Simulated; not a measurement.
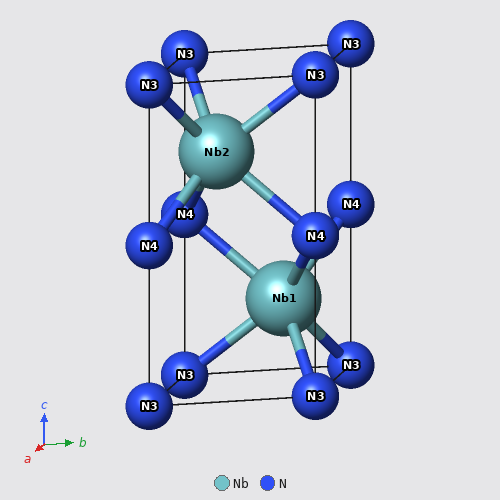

The system is NbN (P6_3/mmc, No. 194; 4 atoms in the cell); the picture shows the reference structure. The energy is mapped over the lattice constants a and c of the conventional cell. Coordinates scanned: (1) lattice constant a (and b); (2) lattice constant c. Nothing is relaxed (symmetry fixes all fractional coordinates). The grid has 7 × 7 points. Points are written as (first, second). All energies are given in meV/atom relative to the lowest grid point. Theory: DFT PBE, scalar-relativistic, plane waves, PAW. Settings: cutoff 520 eV, k-mesh 15×15×8 in the order of the run's cell vectors, gaussian smearing 0.15 eV, no spin polarisation.

Its coordinates:

```xyz
4
Lattice="2.9833 0.0000 0.0000 -1.4917 2.5836 0.0000 0.0000 0.0000 5.5685" Properties=species:S:1:pos:R:3 pbc="T T T"
Nb    0.0000    1.7224    1.3921
Nb    1.4917    0.8612    4.1764
N     0.0000    0.0000    0.0000
N     0.0000    0.0000    2.7843
```

The input of one point:

```yaml
crystal:
  lattice:
    - [2.9833220053, 0.0, 0.0]
    - [-1.4916610027, 2.5836326442, 0.0]
    - [0.0, 0.0, 5.5685240649]
  atoms:
    - { symbol: Nb, position: [0.3333333333, 0.6666666667, 0.25] }
    - { symbol: Nb, position: [0.6666666667, 0.3333333333, 0.75] }
    - { symbol: "N", position: [0.0, 0.0, 0.0] }
    - { symbol: "N", position: [0.0, 0.0, 0.5] }
basis:
  ecutwfc: 520.0
kpoints:
  mp_grid: { grid: [15, 15, 8] }
hamiltonian:
  xc: pbe
  pseudopotentials: { kind: paw, paw: { folder: soft_1 } }
scf:
  occupations: { method: gaussian, width: 0.15 }
output:
  forces: true
  stress: true
  eigenvalues: true
  write_density: true
  write_potential: true
  elf: true
  volumetric_format: npy
```

Range: lattice constant a (and b) from 2.775 to 3.192 Å; lattice constant c from 5.290 to 5.847 Å.

> Predict the map.

The lowest grid point is at (2.983 Å, 5.569 Å). It is the only kind of minimum in the scanned range. The highest grid point, (2.775 Å, 5.290 Å), lies 480 meV/atom above the lowest. Round the minimum the valley is somewhat tilted: raising lattice constant a (and b) shifts the best value of lattice constant c downwards (coupling k₁₂/√(k₁₁k₂₂) about 0.3).

```
lattice constant c ↓, lattice constant a (and b) →  2.775  2.844  2.914  2.983  3.053  3.123  3.192
                                             5.847    271    126     55     48     94    185    312
                                             5.754    271    115     36     22     63    149    272
                                             5.661    284    116     27      6     40    120    239
                                             5.569    310    130     31      0     27    101    214
                                             5.476    350    157     46      6     24     91    198
                                             5.383    407    198     75     24     33     92    191
                                             5.290    480    256    119     56     54    103    194
```

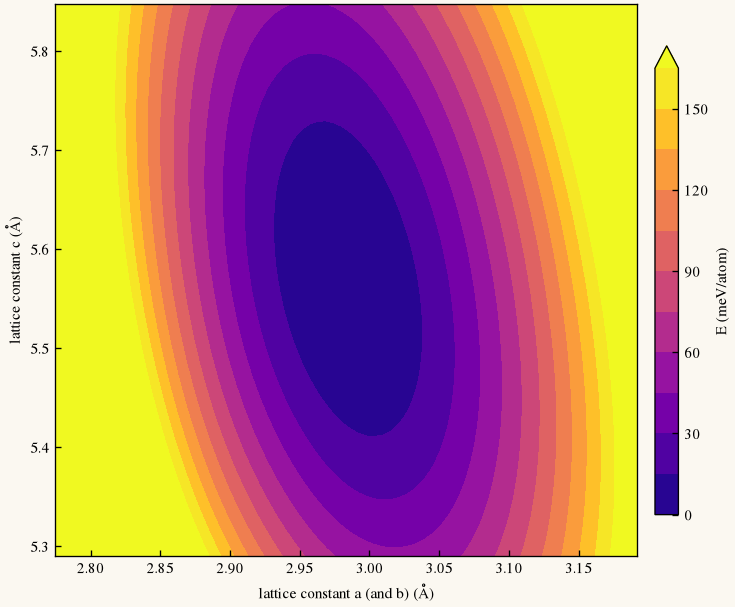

In the figure: filled contours, one colour for all values above the top of the scale. Between grid points the surface is interpolated.

Each point was launched as `dft run input.yaml --threads 2 --pin off --max-ram 4096MiB --backend cpu --events-out ev --progress --plain --runs-dir out`. The whole map (49 points run) took 7.9 min on 2 threads of Arm Neoverse N1, on a shared host.
